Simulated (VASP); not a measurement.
**Geometry relaxation of BN (part 6 of 6)**

The same run, continued: BN (P6₃/mmc, 4 atoms in the cell); Kohn-Sham DFT of a periodic cell, PBE with D3(BJ), VASP PAW PBE potentials, recommended, no spin polarisation (VASP 6.6.1); cutoff 520 eV, 15×15×6 k-mesh, Gaussian smearing of 0.02 eV. The structure derives from an entry of the Crystallography Open Database. The run did not end well.

Geometry of the input (Å; fractional positions):
```
2.4982  0.0000  0.0000
-1.2491  2.1635  0.0000
0.0000  0.0000  6.6357
B  0.3333  0.6667  0.2500
B  0.6667  0.3333  0.7500
N  0.3333  0.6667  0.7500
N  0.6667  0.3333  0.2500
```

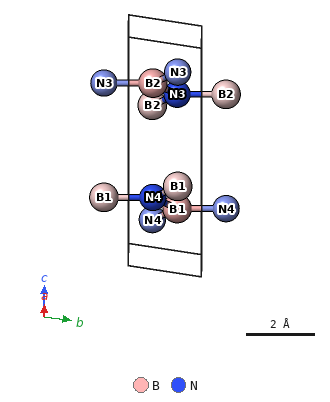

The geometry at step 78 of the log (ball-and-stick view of the cell of the calculation, seen at an oblique angle; neighbours outside the cell are drawn fainter; atoms are numbered from 1 in the order of the input).

### Trajectory as extended XYZ, continued
```
4
Lattice="2.5053 0.0000 0.0000 -1.2526 2.1696 0.0000 0.0000 -0.0000 7.0026" Properties=species:S:1:pos:R:3:forces:R:3 step=76 energy=-35.70542
B     0.0000    1.4464    1.7507    0.0000   0.0000   0.0000
B     1.2526    0.7232    5.2519    0.0000   0.0000   0.0000
N     0.0000    1.4464    5.2519    0.0000   0.0000   0.0000
N     1.2526    0.7232    1.7507    0.0000   0.0000   0.0000
4
Lattice="2.5066 0.0000 0.0000 -1.2533 2.1708 0.0000 0.0000 -0.0000 7.0024" Properties=species:S:1:pos:R:3:forces:R:3 step=77 energy=-35.70553
B     0.0000    1.4472    1.7506    0.0000   0.0000   0.0000
B     1.2533    0.7236    5.2518    0.0000   0.0000   0.0000
N     0.0000    1.4472    5.2518    0.0000   0.0000   0.0000
N     1.2533    0.7236    1.7506    0.0000   0.0000   0.0000
4
Lattice="2.5076 0.0000 0.0000 -1.2538 2.1717 0.0000 0.0000 -0.0000 7.0023" Properties=species:S:1:pos:R:3:forces:R:3 step=78 energy=-35.70553
B     0.0000    1.4478    1.7506    0.0000   0.0000   0.0000
B     1.2538    0.7239    5.2517    0.0000   0.0000   0.0000
N     0.0000    1.4478    5.2517    0.0000   0.0000   0.0000
N     1.2538    0.7239    1.7506    0.0000   0.0000   0.0000
4
Lattice="2.5074 0.0000 0.0000 -1.2537 2.1715 0.0000 0.0000 -0.0000 7.0023" Properties=species:S:1:pos:R:3:forces:R:3 step=79 energy=-35.70553
B     0.0000    1.4476    1.7506    0.0000   0.0000   0.0000
B     1.2537    0.7238    5.2517    0.0000   0.0000   0.0000
N     0.0000    1.4476    5.2517    0.0000   0.0000   0.0000
N     1.2537    0.7238    1.7506    0.0000   0.0000   0.0000
```

### Outcome

```csv
quantity,value
outcome,not converged
space group (tolerance 0.01 Å),P6₃/mmc (194)
electrons treated,16
free energy,−35.7055 eV
dispersion energy,−0.5276 eV
Fermi energy,2.012 eV
gap on the k-point mesh,4.39 eV
pressure,−0.65 GPa
final volume,38.13 Å³
largest force (length of the vector) at the end,under 0.001 eV/Å
final cell,"a = 2.507 Å, b = 2.507 Å, c = 7.002 Å, α = 90.00°, β = 90.00°, γ = 120.00°"
hardware,"1 thread of Intel Xeon (Granite Rapids), 64 GiB of memory available, shared host"
wall time,4.1 min
peak memory,0.22 GiB
```

### Diagnosis

The run did not converge. Its last values aren't those of a finished run.
